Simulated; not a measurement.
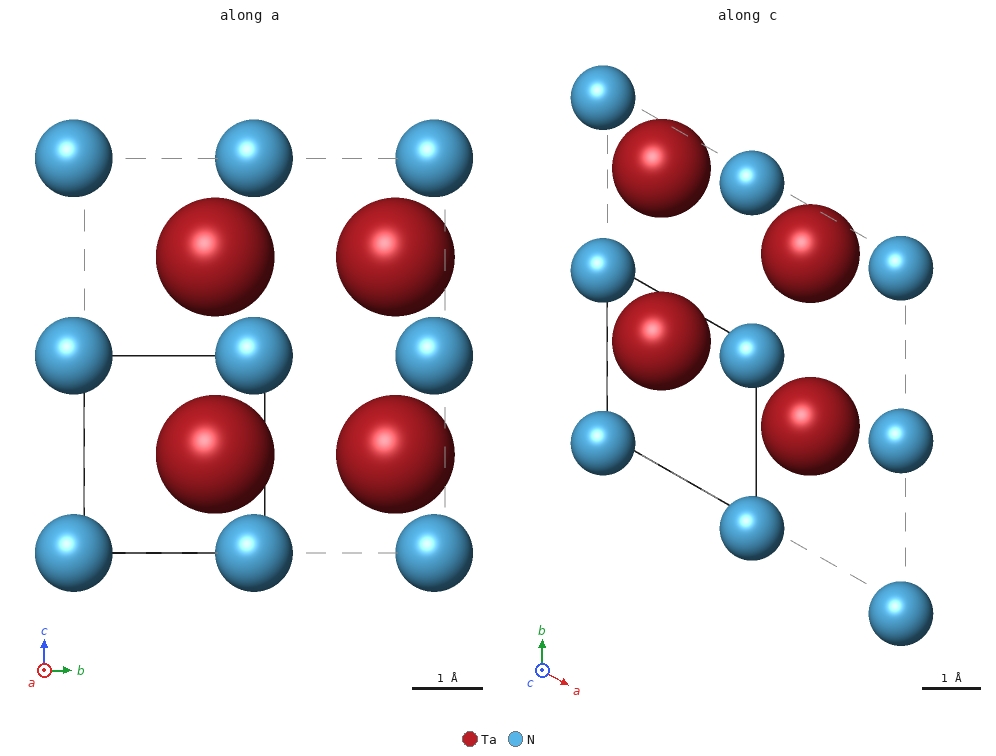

View along the a axis and along the c axis, drawn as a spheres-only model. The solid frame is a single simulation cell within a 2×2×2 block.

Full input:
```yaml
crystal:
  lattice:
    - [2.9898545383, 0.0, 0.0557338383]
    - [-1.4949272691, 2.6097976999, -0.0278669192]
    - [0.05469051, 0.0, 2.85901344]
  atoms:
    - { symbol: Ta, position: [0.3628100433, 0.7256200867, 0.5] }
    - { symbol: "N", position: [-0.02947671, -0.05895342, 0.0] }
basis:
  ecutwfc: 420
kpoints:
  mp_grid: { grid: [14, 14, 12] }
hamiltonian:
  xc: pbe
scf:
  occupations: { method: gaussian, width: 0.1 }
output:
  forces: true
  stress: true
  eigenvalues: true
```
Run as:
```sh
dft run input.yaml --threads 1 --pin off --max-ram 1331MiB --backend cpu --events-out ev --progress --plain --runs-dir out
```

Run with an electronic-structure code, DFT PBE, scalar-relativistic, plane waves, PAW and these settings: a cutoff energy of 420 eV, 14×14×12 k-mesh, Gaussian smearing of 0.1 eV, no spin polarisation.

Question: What is the electronic character?

Answer: No gap: in this calculation bands cross the Fermi level.

Question: Under what pressure is the structure?

Answer: The computed pressure is 5.0 GPa (compressed: it would expand). The stress isn't hydrostatic: its largest component is 21.2 GPa in size.

It goes back to a structure as deposited in the Crystallography Open Database. The cell was then strained or its atoms displaced on purpose. The program was used for an electronic-structure calculation on it.

At this level of theory the cell isn't at rest (compressed, at 5 GPa and forces up to 2.8 eV/Å), so its distances can differ from those at equilibrium, the more so the softer the solid.

Run time: the PBE single point behind this (2 atoms in its input) took 38 s of wall time on one thread (processor not recorded). The program was a development build.
